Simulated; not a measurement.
# AlGa3N4: 8 runs along one coordinate

System: AlGa3N4 (Cmm2, 8 atoms in the cell).
Method: DFT LDA, scalar-relativistic, plane waves, PAW, no spin polarisation.

The 8 runs differ only in the geometry, by a shift of atoms along one path in a fixed cell. The shift s is measured from run 5: Ga2 moves along the Cartesian direction (0.00, 0.00, 1.00). The structure derives from a Materials Project entry.

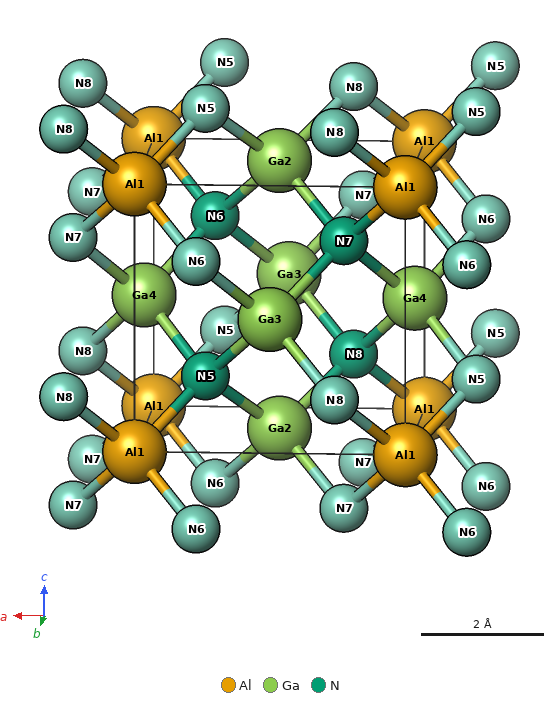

Figure 1. The structure of run 5 (ball-and-stick view of the cell of the calculation, seen at an oblique angle; neighbours outside the cell are drawn fainter; atoms are numbered from 1 in the order of the input). An atom can appear more than once, as a periodic image.

**Input of run 5**
```yaml
crystal:
  lattice:
    - [4.47168536, 0.0, 0.0]
    - [0.0, 4.47168536, 0.0]
    - [0.0, 0.0, 4.47168536]
  atoms:
    - { symbol: Al, position: [0.0, 0.0, 0.0] }
    - { symbol: Ga, position: [0.5, 0.5, 0.0083860999] }
    - { symbol: Ga, position: [0.5, 0.0, 0.5] }
    - { symbol: Ga, position: [0.0, 0.5, 0.5] }
    - { symbol: "N", position: [0.75571442, 0.75571442, 0.24428558] }
    - { symbol: "N", position: [0.75571442, 0.24428558, 0.75571442] }
    - { symbol: "N", position: [0.24428558, 0.75571442, 0.75571442] }
    - { symbol: "N", position: [0.24428558, 0.24428558, 0.24428558] }
basis:
  ecutwfc: 420
kpoints:
  mp_grid: { grid: [6, 6, 6] }
hamiltonian:
  xc: lda
scf:
  occupations: { method: gaussian, width: 0.05 }
output:
  forces: true
  stress: true
  eigenvalues: true
```

Command:
```bash
dft run input.yaml --threads 2 --pin off --max-ram 5120MiB --backend cpu --events-out ev --progress --plain --runs-dir out
```

Lattice vectors (Å) and fractional positions of run 5:
```
   4.471685    0.000000    0.000000
   0.000000    4.471685    0.000000
   0.000000    0.000000    4.471685
Al  0.000000  0.000000  0.000000
Ga  0.500000  0.500000  0.008386
Ga  0.500000  0.000000  0.500000
Ga  0.000000  0.500000  0.500000
N   0.755714  0.755714  0.244286
N   0.755714  0.244286  0.755714
N   0.244286  0.755714  0.755714
N   0.244286  0.244286  0.244286
```

Run 3 differs from it as follows:
```diff
-    - { symbol: Ga, position: [0.5, 0.5, 0.0083860999] }
+    - { symbol: Ga, position: [0.5, 0.5, 0.0027953666] }
```

**Results, with one run withheld**

```tsv
run	shift s of Ga2 (Å)	free energy per atom, from the lowest run given (meV)	pressure (GPa)	gap on the mesh (eV)	force along the path (eV/Å)
1	−0.1375	9.76	−5.50	2.27	1.659
2	−0.0875	1.96	−5.72	2.32	0.835
3	−0.0250	?	?	?	?
4	−0.0125	0.00	−5.77	2.34	−0.418
5	0.0000	0.82	−5.75	2.33	−0.626
6	0.0250	3.42	−5.68	2.31	−1.042
7	0.0375	5.21	−5.63	2.30	−1.249
8	0.0500	7.32	−5.57	2.29	−1.454
```

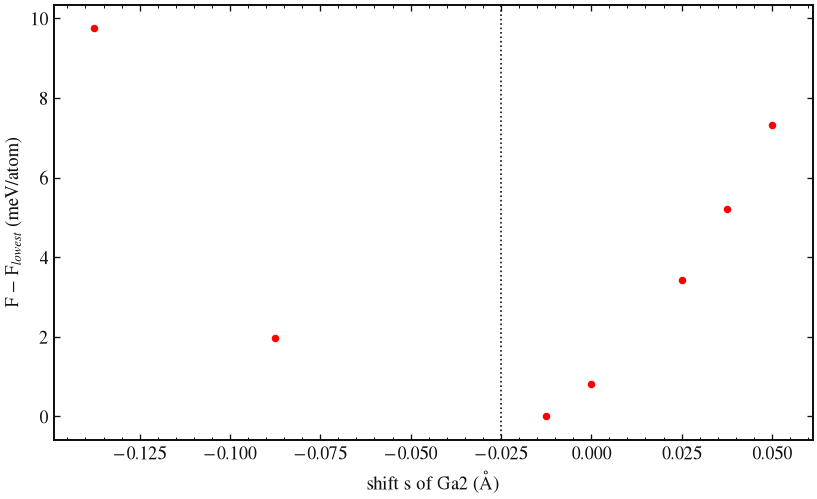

Figure 2. Free energy per atom of the runs given; the dotted line marks run 3.

What should run 3 give?

A cubic polynomial in the coordinate, fitted to the 7 runs given, misses them by under 0.01 meV per atom. With x = s + 0.0179, it reads F = −0.24564 + 40.749 x + 1040.9 x² + 5.9884 x³ (meV per atom). At run 3 it gives −0.48 meV per atom, and the run itself gives −0.49. The slope of the fit gives a force −dF/ds of −0.208 eV/Å along the path (summed over the atoms that move), and the printed forces give −0.209 eV/Å. The fit has its minimum at s = −0.0375 Å. The gap on the mesh lies between 2.27 eV (run 1) and 2.34 eV (run 3); run 3 has 2.34 eV. These are gaps of this functional on this mesh, which can miss the band edges; they aren't the measured gap.

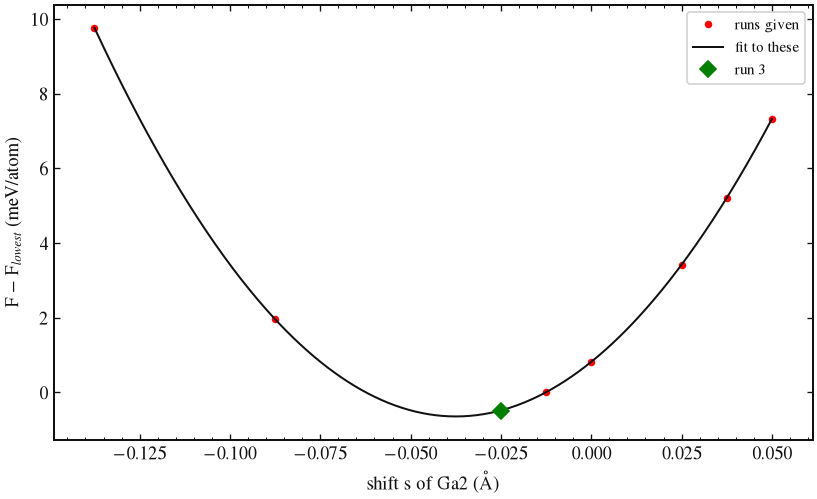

Figure 3. The fit and the withheld run.

**Output, shortened to warnings, some set-up lines, iterations and results (run 3)**
```
Basis set: ecut = 420 eV, 1743 PW (Γ)
Symmetry: 4 space group operations
k-points: 52 of 216 (time reversal used)
Initial density: superposition of atomic densities (neutral atoms: chi_scale 0, normalization atom), corrected by the library's trained network
[...]
SCF iter   1: F=—  HF=-13136.042694 eV  |F-HF|=—  |Δ(HF+E_count)|=         —  Δρ=1.24e-2  dr2=1.36e-1  ethr=1.77e-3  ⟨swp⟩=6.8  Hψ=8142  notcnv=0
SCF iter   2: F=—  HF=-13136.004275 eV  |F-HF|=—  |Δ(HF+E_count)|=   3.84e-2  Δρ=3.51e-3  dr2=6.03e-3  ethr=2.20e-4  ⟨swp⟩=2.1  Hψ=3233  notcnv=0  defer=155
SCF iter   3: F=—  HF=-13136.002470 eV  |F-HF|=—  |Δ(HF+E_count)|=   1.81e-3  Δρ=1.56e-3  dr2=1.19e-3  ethr=9.73e-6  ⟨swp⟩=1.4  Hψ=1904  notcnv=0  defer=103
SCF iter   4: F=—  HF=-13136.002053 eV  |F-HF|=—  |Δ(HF+E_count)|=   4.17e-4  Δρ=1.43e-4  dr2=1.24e-5  ethr=1.92e-6  ⟨swp⟩=2.0  Hψ=2438  notcnv=0  defer=103
SCF iter   5: F=—  HF=-13136.002051 eV  |F-HF|=—  |Δ(HF+E_count)|=   1.95e-6  Δρ=8.13e-5  dr2=3.24e-6  ethr=2.00e-8  ⟨swp⟩=2.0  Hψ=3485  notcnv=0  defer=103
SCF iter   6: F=—  HF=-13136.002049 eV  |F-HF|=—  |Δ(HF+E_count)|=   1.26e-6  Δρ=3.16e-5  dr2=6.56e-7  ethr=5.22e-9  ⟨swp⟩=2.0  Hψ=2778  notcnv=0  defer=103
SCF iter   7: F=-13136.002049 eV  HF=-13136.002049 eV  |F-HF|=5.50e-8  |Δ(HF+E_count)|=   1.46e-7  Δρ=9.11e-6  dr2=6.40e-8  ethr=1.61e-10  ⟨swp⟩=6.4  Hψ=8916  notcnv=0
SCF 1 converged in 7 iterations: F = -13136.002049 eV  dr2 = 6.40e-8
SCF converged after 7 iterations
Free energy (F): -13136.002049 eV
Harris-Foulkes:  -13136.002049 eV  (|F-HF|=5.50e-8)
Internal energy: -13136.002049 eV  (E = F + TS)
E sigma→0 (E₀):  -13136.002049 eV
Fermi energy:    9.814151 eV
--- Per-component energies (eV) ---
  E_band       = -37.453453
  E_kinetic    = 898.238574
  E_local      = -6522.110421  (includes V_loc(G=0)·N_el)
  E_nonlocal   = 1490.042857
  E_hartree    = 2976.695116
  E_xc         = -483.535687
  E_vxc        = -509.470131  (∫ρ·V_xc dr)
  E_paw        = -6667.082439  (= ΣΔE_a)
  E_vpaw       = -1347.536792  (= ΣTr[D̂ρ^β])
  E_aug_tail   = 0.000147  (compensation charges beyond the density's cutoff)
  E_ewald      = -4833.811529
  E_core_change = 5.561332  (= ΣΔE_core)
  E_smearing   = -0.000000  (= −TS)
  E_closure    = 0.000000  (closes the sum)
  Σ components = -13136.002049   (vs F -13136.002049, Δ=0.00e0)
--- Forces (eV/Å), atoms counted from 1 ---
  atom   1  Al    -0.00000000    -0.00000000    -0.03865072
  atom   2  Ga    -0.00000000    -0.00000000    -0.20907852
  atom   3  Ga    -0.00000000    -0.00000000     0.05548881
  atom   4  Ga     0.00000000    -0.00000000     0.05548881
  atom   5  N     -0.07562035    -0.07562035     0.13504850
  atom   6  N     -0.12386838     0.12386838    -0.06668404
  atom   7  N      0.12386838    -0.12386838    -0.06668404
  atom   8  N      0.07562035     0.07562035     0.13504850
  max |Σ_I F_I| component: 2.27e-5 eV/Å
--- Stress (GPa, compression-positive) ---
       -5.785145       0.151914      -0.000000
        0.151914      -5.785145      -0.000000
       -0.000000       0.000000      -5.793179
  P = ⅓ Tr σ = -5.7878 GPa (-57.878 kbar)
```

Run times: 8 timed runs behind this (LDA single point; inputs of 8 atoms) took 14 to 18 s of wall time each (median 16 s), on 2 threads of AMD EPYC 7R43 (Zen 3). The hosts were shared, so the times are rough. The program was a development build.
